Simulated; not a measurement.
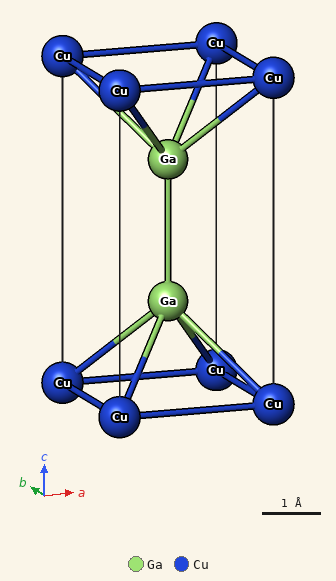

Lattice vibrations of a crystal of Ga$_{2}$Cu, space group P4/mmm (No. 123), at the zone centre. A ball-and-stick model of the cell of the calculation, seen slightly off an axis.

Theory: DFT PBE, scalar-relativistic, plane waves, PAW.

Input file:
```yaml
crystal:
  lattice:
    - [2.8624537796, 0.0, 0.0]
    - [0.0, 2.8624537796, 0.0]
    - [0.0, 0.0, 5.8449152533]
  atoms:
    - { symbol: Ga, position: [0.5, 0.5, 0.2830624908] }
    - { symbol: Ga, position: [0.5, 0.5, 0.7169375092] }
    - { symbol: Cu, position: [0.0, 0.0, 0.0] }
basis:
  ecutwfc: 420
kpoints:
  mp_grid: { grid: [16, 16, 8] }
hamiltonian:
  xc: pbe
scf:
  occupations: { method: fermi_dirac, width: 0.15 }
output:
  eigenvalues: true
phonons:
  method: dfpt
  eigenvectors: true
```

Command:
```bash
dft run input.yaml --threads 1 --pin off --max-ram 2560MiB --backend cpu --events-out ev --progress --plain --runs-dir out
```

The frequencies depend somewhat on the k-mesh and the smearing.

> Give the spectrum at this point.

The calculation's cell holds 3 atoms, so there are 6 optical modes, in 4 levels. The optical modes span E_g + E_u + A₂u + A₁g. No level is unstable.

```json
{"level": "1", "symmetry": "E_g", "frequency (cm⁻¹)": "65", "activity": "Raman-active"}
{"level": "2", "symmetry": "E_u", "frequency (cm⁻¹)": "135", "activity": "infrared-active"}
{"level": "3", "symmetry": "A₂u", "frequency (cm⁻¹)": "175", "activity": "infrared-active"}
{"level": "4", "symmetry": "A₁g", "frequency (cm⁻¹)": "222", "activity": "Raman-active"}
```

In this calculation the crystal has no gap, so free carriers would screen its infrared response.

The modes drawn as arrows (one member of each degenerate set):

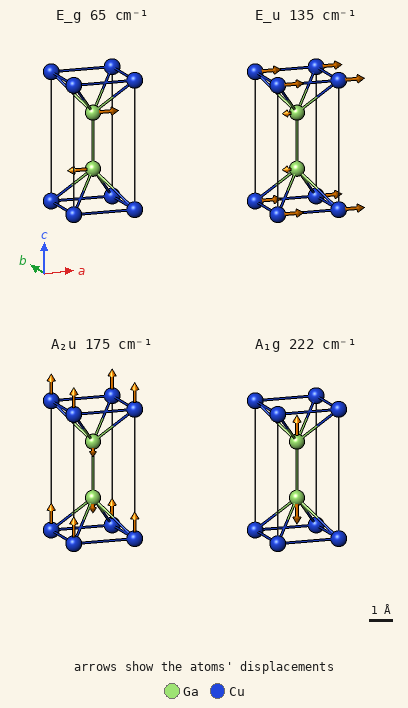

The PBE phonon run behind this took 88 s (wall time) on one thread of AMD EPYC 9R45 (Zen 5), with a peak memory of 1.9 GiB. The host was shared, and the program was a development build.
